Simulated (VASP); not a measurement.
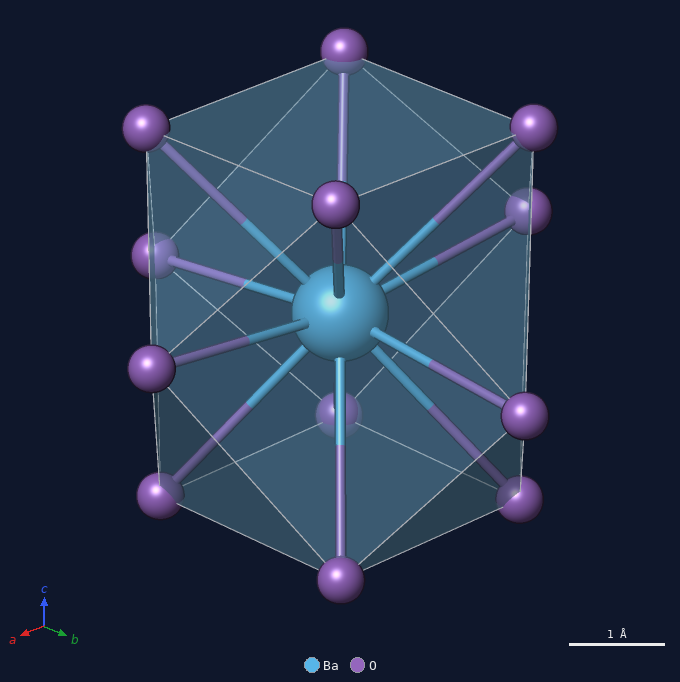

Coordination of Ba in Ba2CuTeO6 (I4/m). Shape measures S are computed against regular polyhedra or, for capped shapes, the nearer of the equal-edge and equal-bond forms. Origin: an entry of the Crystallography Open Database, as set up for an electronic-structure calculation.

What geometry does the central atom have?

Answer. BaO12: a slightly distorted cuboctahedron (coordination number 12, S = 0.52; next best icosahedron, S = 5.8).

Does the central atom sit at the centroid of its ligands?

Answer. Yes, to within 0.01 Å; the site symmetry is -4.

How long are the bonds?

Answer. 4 × Ba–O 2.81 Å, 4 × Ba–O 2.88 Å and 4 × Ba–O 2.98 Å. The next neighbour, not counted, lies at 3.53 Å.

Time and hardware: the PBE single point behind this (10 atoms in its input) needed 6.6 min (wall time) on one MPI rank of Intel Xeon 6975P-C (Granite Rapids). The command was `mpirun -np 1 vasp_std > vasp.out`. The host was shared, so the time is rough.
